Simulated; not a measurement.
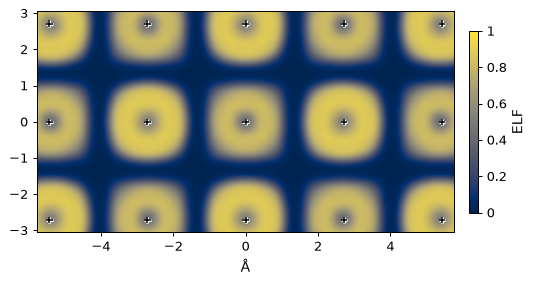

The electron localisation function on a plane through atoms (crosses mark nuclei in the plane).

The calculation used DFT PBE, scalar-relativistic, plane waves, PAW.

Candidates:
A. TiAl₃, a = 3.85 Å, b = 3.85 Å, c = 8.62 Å, α = 90.00°, β = 90.00°, γ = 90.00°. Space group I4/mmm; a cell that goes back to a database of computed crystals (as listed there, or changed since), not necessarily the ambient phase; computed without spin polarisation.
B. Al, a = 4.90 Å, b = 4.91 Å, c = 5.02 Å, α = 80.55°, β = 70.77°, γ = 60.08°. Space group C2/m; a cell that goes back to a database of computed crystals (as listed there, or changed since), not necessarily the ambient phase.
C. KF, a = 5.42 Å, b = 5.42 Å, c = 5.42 Å, α = 90.00°, β = 90.00°, γ = 90.00°. Space group Fm-3m; a cell that goes back to a database of computed crystals (as listed there, or changed since), not necessarily the ambient phase.

Which candidate gave the map?

Candidate C: KF on the (001) plane of the conventional cell, which holds K and F. K–F (2.71 Å): the ELF is about 0 at the midpoint: a closed-shell, largely ionic contact.

Run times: 3 timed runs behind this (PBE cell relaxation; inputs of 4 to 8 atoms) took 16 s to 1.9 min of wall time each, on one thread of AMD EPYC 7R43 (Zen 3) or Arm Neoverse V2. The hosts were shared, so the times are rough. The program was a development build.
